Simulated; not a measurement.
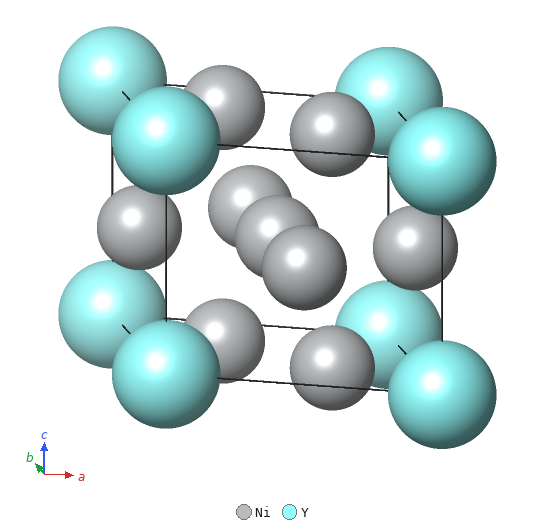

Spheres-only drawing of the structure, looking slightly off an axis. Lines trace the edges of the simulation cell.

```
CELL_PARAMETERS angstrom
4.95778 0.00000 0.00000
-2.47889 4.29356 0.00000
0.00000 0.00000 4.04343
ATOMIC_POSITIONS crystal
Ni 0.50000 0.00000 0.50000
Ni 0.50000 0.50000 0.50000
Ni 0.00000 0.50000 0.50000
Ni 0.33330 0.66670 0.00000
Ni 0.66660 0.33330 0.00000
Y 0.00000 0.00000 0.00000
```

Level of theory and settings: DFT, PAW plane waves, r2SCAN, E_cut = 500 eV, Brillouin-zone sampling on a 6×6×6 mesh, Gaussian smearing of 0.23 eV, collinear spins. The state is ferromagnetic. The pressure of the cell is -11 GPa.

What are the atomic charges by Bader's partition?

Answer. Y +1.76 e; Ni -0.38 to -0.33 e.

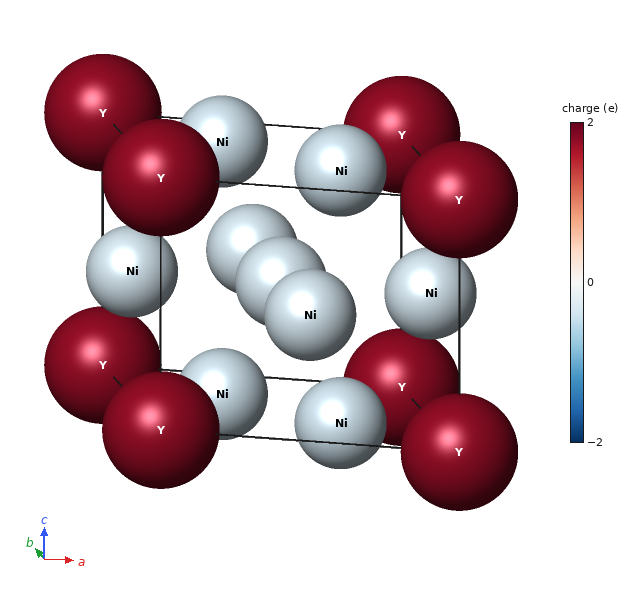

The atoms coloured by those charges.

The geometry is that of a structure as deposited in the Crystallography Open Database, scaled to 104.9 % of the listed volume, without relaxation. The program was used for an electronic-structure calculation on it.

At this level of theory the cell isn't at rest (stretched, at -11 GPa), so its distances can differ from those at equilibrium, the more so the softer the solid, and its magnetic state may change on relaxation.

The run behind this (6 atoms in its input) took 6.1 min on one thread of Arm Neoverse V2, with a peak memory of 1.1 GiB. The command was `dft run input.yaml --threads 1 --pin off --max-ram 2560MiB --backend cpu --events-out ev --progress --plain --runs-dir out`. The host was shared with other jobs. The program was a development build.
